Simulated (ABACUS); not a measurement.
## PtRh: 7 runs along one coordinate

System: PtRh (2 atoms in the cell).
Method: Kohn-Sham DFT of a periodic cell, PBE, PseudoDojo NC SR 0.4.1 PBE standard, no spin polarisation (ABACUS 3.10.1).

The 7 runs differ only in the geometry, by an even scaling of the cell at fixed fractional positions. The structure derives from a Materials Project entry.

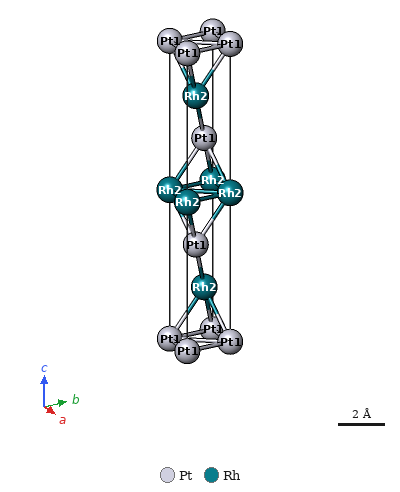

Figure 1. The structure of run 4 (ball-and-stick view of the cell 3 times as large as that of the calculation, set on its symmetry axes, seen slightly off an axis; atoms are numbered from 1 in the order of the input). An atom can appear more than once, as a periodic image.

## Input of run 4
```
INPUT_PARAMETERS
suffix              PtRh
calculation         scf
basis_type          pw
pseudo_dir          ./
symmetry            1
dft_functional      pbe
ecutwfc             89
pseudo_rcut         7
nspin               1
nbands              22
ks_solver           dav
smearing_method     fd
smearing_sigma      0.00367493
scf_thr             1e-08
scf_nmax            100
mixing_type         broyden
mixing_beta         0.7
cal_force           1
cal_stress          1
kpar                4
```

## File STRU of run 4
```
ATOMIC_SPECIES
Pt 195.0840 Pt.upf
Rh 102.9055 Rh.upf

LATTICE_CONSTANT
1.8897261246

LATTICE_VECTORS
1.3702606570 0.7911203592 4.4762400203
-1.3702606570 0.7911203592 4.4762400203
0.0000000000 -1.5822407183 4.4762400203

ATOMIC_POSITIONS
Direct

Pt
0.0
1
0.0000000000 0.0000000000 0.0000000000 1 1 1

Rh
0.0
1
0.5000000000 0.5000000000 0.5000000000 1 1 1
```

## File KPT of run 4
```
K_POINTS
0
Gamma
11 11 11 0 0 0
```

Command:
```bash
OMP_NUM_THREADS=1 mpirun -np 4 abacus > log
```

Run 3 differs from it as follows:
```diff
-1.3702606570 0.7911203592 4.4762400203
--1.3702606570 0.7911203592 4.4762400203
-0.0000000000 -1.5822407183 4.4762400203
+1.3610639997 0.7858106666 4.4461972358
+-1.3610639997 0.7858106666 4.4461972358
+0.0000000000 -1.5716213331 4.4461972358
```

## Results, with one run withheld

| run | volume per atom (Å³) | free energy per atom, from the lowest run given (meV) | pressure (GPa) |
| --- | --- | --- | --- |
| 1 | 13.684 | 84.93 | 25.47 |
| 2 | 13.975 | 45.62 | 17.85 |
| 3 | 14.266 | ? | ? |
| 4 | 14.557 | 4.58 | 5.15 |
| 5 | 14.848 | 0.00 | −0.11 |
| 6 | 15.140 | 4.41 | −4.76 |
| 7 | 15.431 | 16.77 | −8.85 |

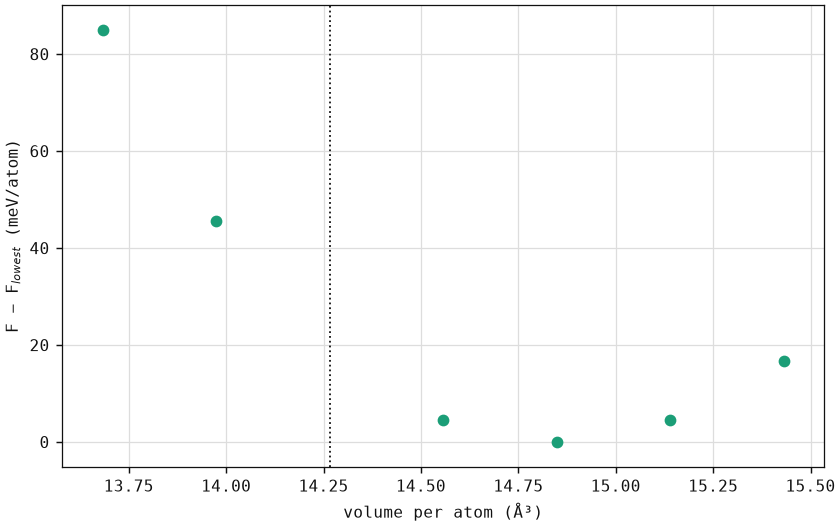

Figure 2. Free energy per atom of the runs given; the dotted line marks run 3.

Fit the runs given and predict run 3.

A cubic polynomial in V^(−2/3) (the Birch–Murnaghan form), fitted to the 6 runs given, misses them by at most 0.01 meV per atom. With x = V^(−2/3) − 0.16753 Å⁻², it reads F = 3.7641 + 3835.1 x + 9.825e+05 x² + 3.8618e+06 x³ (meV per atom). At run 3 it gives 19.34 meV per atom, and the run itself gives 19.34. The slope of the fit gives a pressure −dF/dV of 11.17 GPa there, and the run prints 11.11 GPa. The two needn't agree exactly: the fit is approximate, and the printed stress carries an error of its own. The fit has its minimum at 14.845 Å³ per atom, where V d²F/dV² gives 252 GPa. Cell shape and fractional positions are held, so this is the stiffness under even scaling; the relaxed bulk modulus wasn't computed.

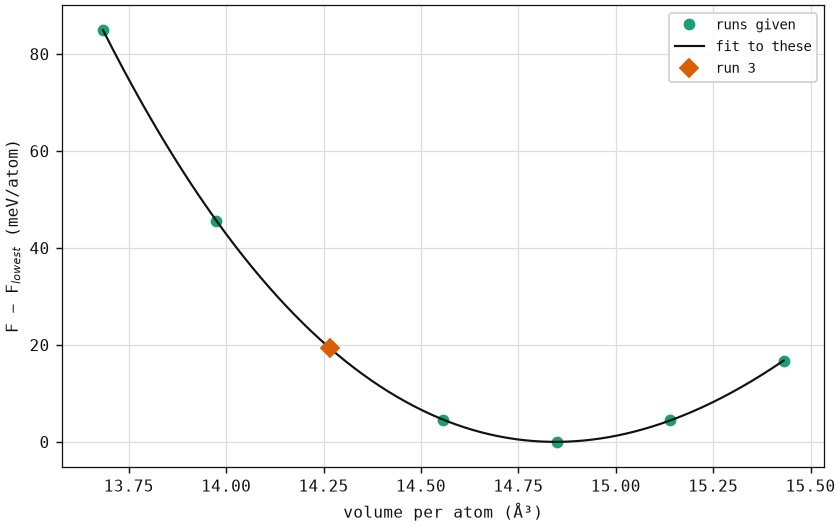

Figure 3. The fit and the withheld run.

## Some lines of the output (run 3)
```
[...]
 E_Fermi        1.7028510839         23.1684775859
 E_Fermi        1.7343576769         23.5971467755
 E_Fermi        1.7309038706         23.5501553307
 E_Fermi        1.7290220989         23.5245525128
 E_Fermi        1.7288574416         23.5223122351
 E_Fermi        1.7288630081         23.5223879722
 E_Fermi        1.7288632629         23.5223914377
 E_Fermi        1.7288681906         23.5224584836
 E_KS(sigma->0) -495.7599326671      -6745.1599243692
 E_Fermi        1.7288677533         23.5224525330
 final etot is -6745.1765082 eV
 EFERMI = 23.522452533 eV
 TOTAL-PRESSURE: 111.085613 KBAR
 !FINAL_ETOT_IS -6745.1765082205265571 eV
```

Notes: Spin–orbit coupling is left out, which matters for Pt.

Timing: 7 timed runs behind this (PBE equation of state; inputs of 2 atoms) took 2.8 to 3.9 min of wall time each (median 3 min), on 4 MPI ranks of Intel Xeon Platinum 8259CL (Skylake/Cascade Lake). The hosts were shared with other jobs.
